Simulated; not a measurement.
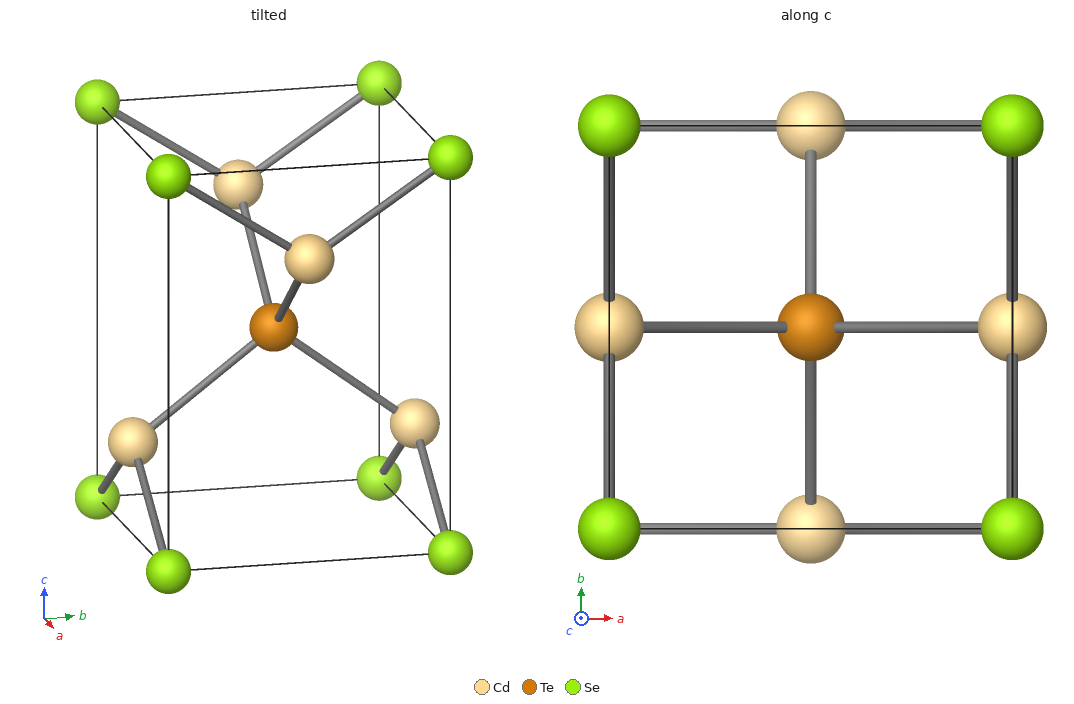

Ball-and-stick representation of a periodic structure, projected slightly off an axis and along the c axis. Thin lines show the conventional unit cell, with boundary atoms drawn in all their periodic places. Cell: a = 4.54 Å, b = 4.54 Å, c = 6.39 Å, α = 90.00°, β = 90.00°, γ = 90.00°.

Source of the structure: a structure listed in the Materials Project. Earlier steps of the study, as a rule a relaxation of our own, may have changed the cell and positions, so they can lie some per cent off the listed ones. The program was used for an electronic-structure calculation on it.

Question: Characterise what is shown.

Answer: The material is Cd$_{2}$TeSe. The atoms follow space group P-4m2 (No. 115); the Bravais lattice is primitive tetragonal. The cell has 4 atoms, namely 2 Cd, 1 Te, 1 Se. Around each Cd lie two Te and two Se in a tetrahedral arrangement (about 2.8 Å to Te, 2.7 Å to Se). Each Te is bonded to four Cd in a tetrahedral arrangement at about 2.8 Å. Se is surrounded by four Cd in a tetrahedral arrangement at about 2.7 Å. The bonds build a three-dimensional framework.

Theory: DFT PBE, scalar-relativistic, plane waves, PAW. Numerical settings: an energy cutoff of 420 eV, 8×8×6 k-mesh, Gaussian smearing of 0.02 eV, no spin polarisation.

Question: Does it come out as a metal, or with a gap?

Answer: A semiconductor at this level, with a gap of 0.40 eV, direct.

Question: List the Bader charges.

Answer: Cd +0.62 e; Te -0.52 e; Se -0.73 e.

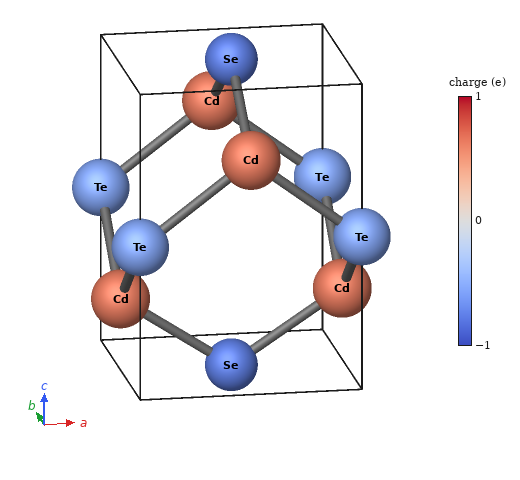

The atoms coloured by those charges. The run's cell of 4 atoms is drawn, so axes and origin can differ from the first picture.

Question: Do the forces and the stress vanish for this geometry?

Answer: Yes. The largest force is 0.01 eV/Å. The pressure is 0.0 GPa, close to zero.

Cost: the PBE single point behind this (4 atoms in its input) took 2.8 min of wall time on one thread of Arm Neoverse V2, with a peak memory of 0.75 GiB. The command was `dft run input.yaml --threads 1 --pin off --max-ram 2560MiB --backend cpu --events-out ev --progress --plain --runs-dir out`. The host was shared with other jobs. The program was a development build.
